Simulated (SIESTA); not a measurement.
# Energy of TiO2 along an even scaling of the cell

System: TiO2 (6 atoms in the cell).
Method: Kohn-Sham DFT of a periodic cell, PBEsol, PseudoDojo 0.4 standard, converted to PSML, no spin polarisation (SIESTA 5.4.2).

The 7 runs differ only in the geometry, by an even scaling of the cell at fixed fractional positions. The structure derives from a Materials Project entry.

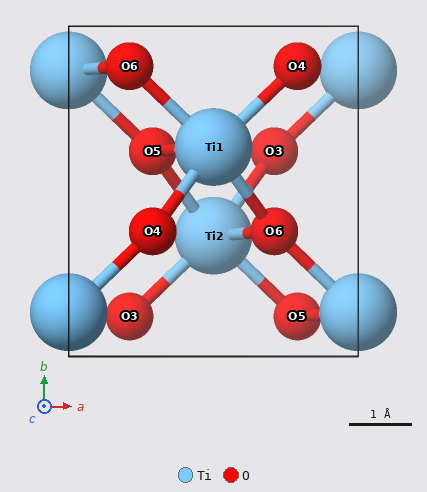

Figure 1. The structure of run 4 (ball-and-stick view of the cell 2 times as large as that of the calculation, set on its symmetry axes, along the c axis; atoms are numbered from 1 in the order of the input).

### Input of run 4
```
SystemName                      TiO2
SystemLabel                     TiO2
NumberOfSpecies                 2
NumberOfAtoms                   6
%block ChemicalSpeciesLabel
  1  22 Ti
  2   8 O
%endblock ChemicalSpeciesLabel

LatticeConstant                 1.0 Ang
%block LatticeVectors
     2.7060340000    -2.7066550000     0.0000000000
     2.7060340000     2.7066550000     0.0000000000
    -2.6335310000     0.0000000000     4.7966370000
%endblock LatticeVectors
AtomicCoordinatesFormat         Fractional
%block AtomicCoordinatesAndAtomicSpecies
     0.8658900000     0.1341100000     0.7500000000  1  Ti
     0.1341100000     0.8658900000     0.2500000000  1  Ti
     0.0887550000     0.3312210000     0.1671490000  2  O
     0.9112450000     0.6687790000     0.8328510000  2  O
     0.6687790000     0.9112450000     0.3328510000  2  O
     0.3312210000     0.0887550000     0.6671490000  2  O
%endblock AtomicCoordinatesAndAtomicSpecies

%block kgrid.MonkhorstPack
    6   0   0  0.0
    0   6   0  0.0
    0   0   4  0.0
%endblock kgrid.MonkhorstPack
XC.Functional                   GGA
XC.Authors                      PBEsol
PAO.BasisSize                   DZP
PAO.EnergyShift                 0.003 Ry
Mesh.Cutoff                     800 Ry
OccupationFunction              FD
ElectronicTemperature           0.05 eV
MaxSCFIterations                120
SCF.MustConverge                false
SCF.Mixer.Method                Pulay
SCF.Mixer.Weight                0.25
SCF.Mixer.History               8
SCF.DM.Tolerance                5.0e-05
SCF.H.Tolerance                 1.0e-03 eV
WriteForces                     true
Charge.Mulliken                 end
%block PAO.Basis
  Ti 5
  n=3 0 2
    3.151 0.000
  n=4 0 2
    8.703 0.000
  n=3 1 2
    3.568 0.000
  n=4 1 1
    8.703
  n=3 2 2
    6.267 0.000
%endblock PAO.Basis
```

Command:
```bash
siesta TiO2.fdf > TiO2.out 2>&1
```

Lattice vectors (Å) and fractional positions of run 4:
```
   2.706034   -2.706655    0.000000
   2.706034    2.706655    0.000000
  -2.633531    0.000000    4.796637
Ti  0.865890  0.134110  0.750000
Ti  0.134110  0.865890  0.250000
O   0.088755  0.331221  0.167149
O   0.911245  0.668779  0.832851
O   0.668779  0.911245  0.332851
O   0.331221  0.088755  0.667149
```

Run 2 differs from it as follows:
```diff
-     2.7060340000    -2.7066550000     0.0000000000
-     2.7060340000     2.7066550000     0.0000000000
-    -2.6335310000     0.0000000000     4.7966370000
+     2.6694614897    -2.6700740968     0.0000000000
+     2.6694614897     2.6700740968     0.0000000000
+    -2.5979383801     0.0000000000     4.7318096342
```

### Results, with one run withheld

```tsv
run	volume per atom (Å³)	free energy per atom, from the lowest run given (meV)	pressure (GPa)	gap on the mesh (eV)
1	11.008	14.69	10.20	2.04
2	11.242	?	?	?
3	11.476	0.00	0.25	1.96
4	11.711	2.76	−3.95	1.92
5	11.945	11.38	−7.77	1.88
6	12.179	25.29	−11.19	1.85
7	12.413	43.92	−14.23	1.81
```

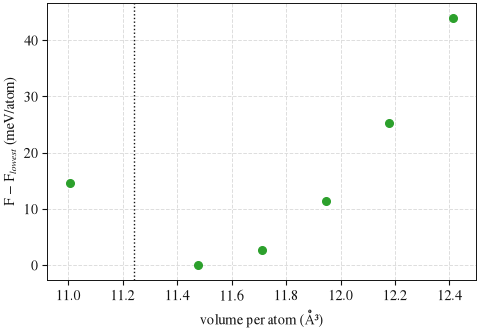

Figure 2. Free energy per atom of the runs given; the dotted line marks run 2.

Estimate the energy of run 2 from the others.

A cubic polynomial in V^(−2/3) (the Birch–Murnaghan form), fitted to the 6 runs given, misses them by at most 0.01 meV per atom. With x = V^(−2/3) − 0.19323 Å⁻², it reads F = 4.5061 − 2861.2 x + 4.5199e+05 x² + 1.3662e+05 x³ (meV per atom). At run 2 it gives 3.74 meV per atom, and the run itself gives 3.70. The slope of the fit gives a pressure −dF/dV of 4.95 GPa there, and the run prints 4.95 GPa. The fit has its minimum at 11.490 Å³ per atom, where V d²F/dV² gives 217 GPa. Cell shape and fractional positions are held, so this is the stiffness under even scaling; the relaxed bulk modulus wasn't computed. The gap on the mesh goes, without turning, from 2.04 eV in run 1 to 1.81 eV in run 7; run 2 has 2.00 eV. These are gaps of this functional on this mesh, which can miss the band edges; they aren't the measured gap.

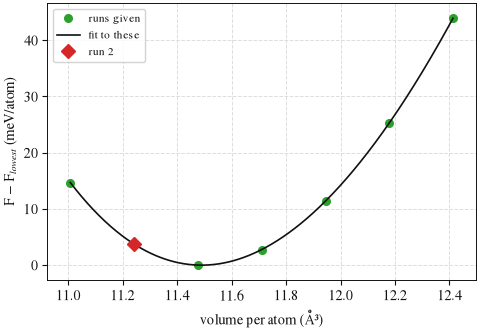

Figure 3. The fit and the withheld run.

### Some lines of the output (run 2)
```
[...]
outcell: Cell volume (Ang**3)        :     67.4535
stepf: Fermi-Dirac step function
siesta: Etot    =     -5008.614662
siesta: FreeEng =     -5008.614662
        iscf     Eharris(eV)        E_KS(eV)     FreeEng(eV)     dDmax    Ef(eV) dHmax(eV)
siesta: E_KS(eV) =            -5029.7409
siesta: E_KS - E_eggbox =     -5029.7409
siesta: Etot    =     -5029.740937
siesta: FreeEng =     -5029.740937
siesta:         Fermi =      -7.581467
siesta: Cell volume =         67.453460 Ang**3
    Orbital volume contribution        =           4.125867 eV
```

Notes: Points of doubt noted for this run: mulliken charges of long orbitals. With a small basis of atomic orbitals these values can differ much from converged plane-wave results.

Timing: 7 timed runs behind this (PBEsol single point; inputs of 6 atoms) took 4.8 to 6 min of wall time each (median 5.3 min), on one thread of Intel Xeon at 2.5 GHz (Skylake/Cascade Lake). The hosts were shared with other jobs.
